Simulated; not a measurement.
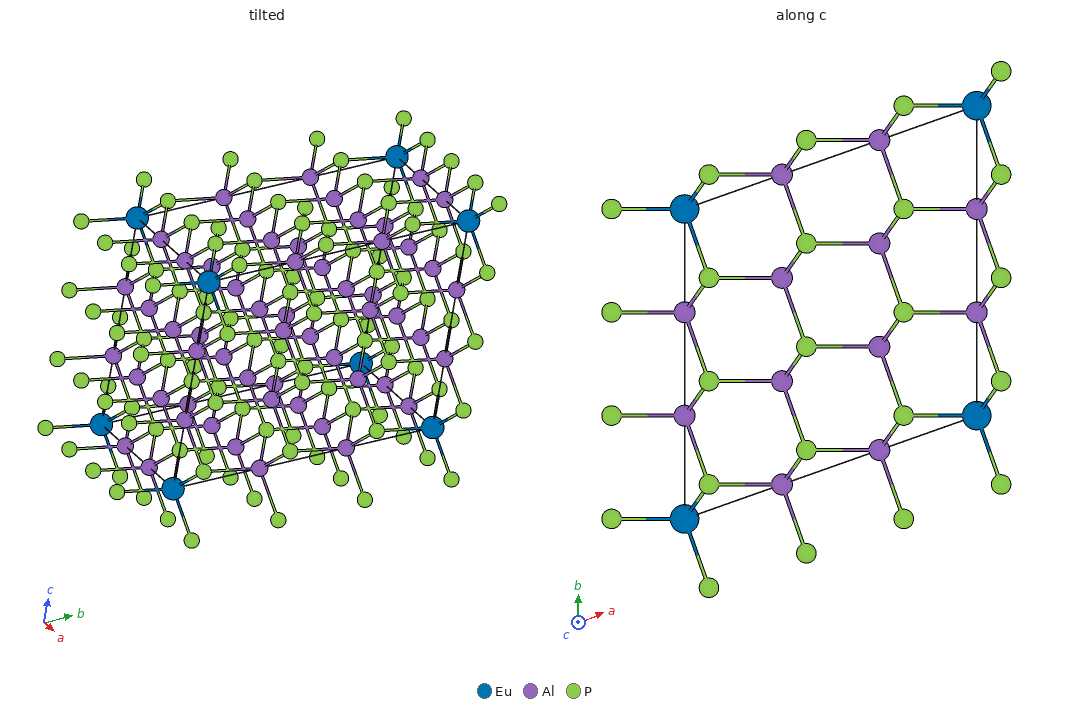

Ball-and-stick drawing of the structure, looking slightly off an axis and along the c axis. The edges of the simulation cell are marked. A few atoms beyond the faces are included.

Cell parameters: a = 11.563 Å, b = 11.563 Å, c = 11.563 Å, α = 60.00°, β = 60.00°, γ = 60.00°.

The composition is EuAl$_{26}$P$_{27}$.

Question: What kind of lattice is this?

Answer: Face-centred cubic.

Question: What are the neighbours of Eu?

Answer: Each Eu has four P in a tetrahedral arrangement at about 2.4 Å.

Question: What is Al bonded to?

Answer: Each Al has four P in a tetrahedral arrangement at about 2.4 Å.

Question: Is the bonded network molecular, chain-like, layered or three-dimensional?

Answer: The bonds build a three-dimensional framework.

Its origin is a structure as deposited in the Crystallography Open Database, repeated into a supercell with a point defect put in. Earlier steps of the study may have refined or changed the cell and positions. It was run through an electronic-structure code as a DFT input.

At this level of theory the cell isn't at rest (compressed, at 4 GPa and force components up to 2.6 eV/Å), so its distances can differ from those at equilibrium, the more so the softer the solid.

Time and hardware: a run of the calculation behind this (54 atoms in its input) took 49 s (wall time) on 4 threads of Arm Neoverse V2, with a peak memory of 4 GiB. Launch command: `dft run input.yaml --threads 4 --pin off --max-ram 8192MiB --backend cpu --events-out ev --progress --plain --runs-dir out`. The host was shared, and the program was a development build.
